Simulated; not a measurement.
System: ZrN, space group Fm-3m (No. 225).

The cell holds 2 atoms.

How it was computed, with an electronic-structure code: volume and cell lengths of one structure relaxed by several density functionals; plane waves with PAW datasets, Γ-centred k mesh. All runs: no spin polarisation.

- occupations: Gaussian
- smearing width: 0.1 eV

The space group named is that of the starting cell.

Describe the result: the volume by functional. The cases: PBE; PBE+D3(BJ); LDA.

LDA gives 11.578 Å³/atom, PBE+D3(BJ) 11.844 Å³/atom and PBE 12.125 Å³/atom.

```json
{"functional": "PBE", "volume (Å³/atom)": "12.125"}
{"functional": "PBE+D3(BJ)", "volume (Å³/atom)": "11.844"}
{"functional": "LDA", "volume (Å³/atom)": "11.578"}
```

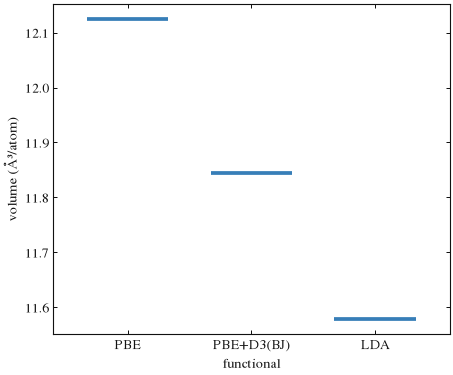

Limits of the calculation: no spin polarisation, a magnetic state may lie lower.

Timing: 3 of the runs behind this (inputs of 2 atoms) took 14 to 25 s of wall time each, on one thread of Arm Neoverse V1 or Intel Xeon Platinum 8259CL (Skylake/Cascade Lake). The hosts were shared, so the times are rough. The program was a development build.
